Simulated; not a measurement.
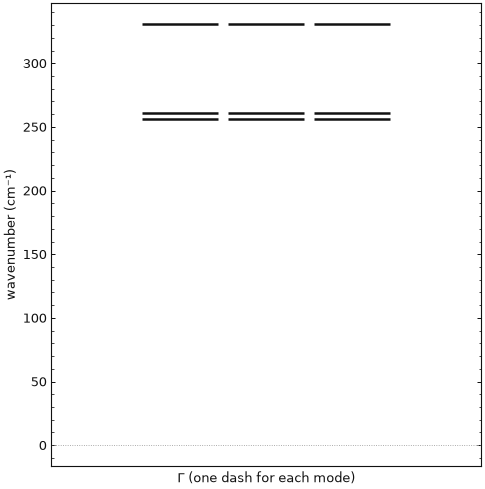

The figure shows the zone-centre optical phonon frequencies (the three acoustic modes are left out) for Fe₃Si, space group Fm-3m (No. 225).

Starting cell:
```yaml
crystal:
  lattice:
    - [0.00000, 2.79993, 2.79993]
    - [2.79993, 0.00000, 2.79993]
    - [2.79993, 2.79993, 0.00000]
  atoms:
    - { symbol: Fe, position: [0.50000, 0.50000, 0.50000] }
    - { symbol: Fe, position: [0.25000, 0.25000, 0.25000] }
    - { symbol: Fe, position: [0.75000, 0.75000, 0.75000] }
    - { symbol: Si, position: [0.00000, 0.00000, 0.00000] }
```

Computed with an electronic-structure code: harmonic phonon frequencies at the zone centre with atoms at rest in the given cell, without the long-range term of polar modes, the three translations left out, imaginary frequencies are negative; plane waves with PAW datasets, Γ-centred k mesh. Level: PBE, collinear spin. The state reached is ferromagnetic.

wave cutoff 420 eV; k mesh 14×14×14; occupations Gaussian; smearing width 0.2 eV; pressure 0 GPa; phonon method linear response.

Q: Is the structure dynamically stable by these modes?

A: No frequency is imaginary, so the structure is stable to these displacements (zone-boundary modes weren't tested here).

Q: What is the highest frequency?

A: The highest mode lies at 330.8 cm⁻¹.

Limits of the calculation: metal sensitive to the k mesh.

The computed values:

```
frequency (cm⁻¹)
           256.2
           256.2
           256.2
           260.8
           260.8
           260.8
           330.8
           330.8
           330.8
```

Cost: the PBE phonon run behind this took 20 min (wall time) on one thread of Intel Xeon at 2.5 GHz (Skylake/Cascade Lake), with a peak memory of 1.6 GiB. Command: `dft run input.yaml --threads 1 --pin off --max-ram 2560MiB --backend cpu --events-out ev --progress --plain --runs-dir out`. The host was shared, so the time is rough. The program was a development build.
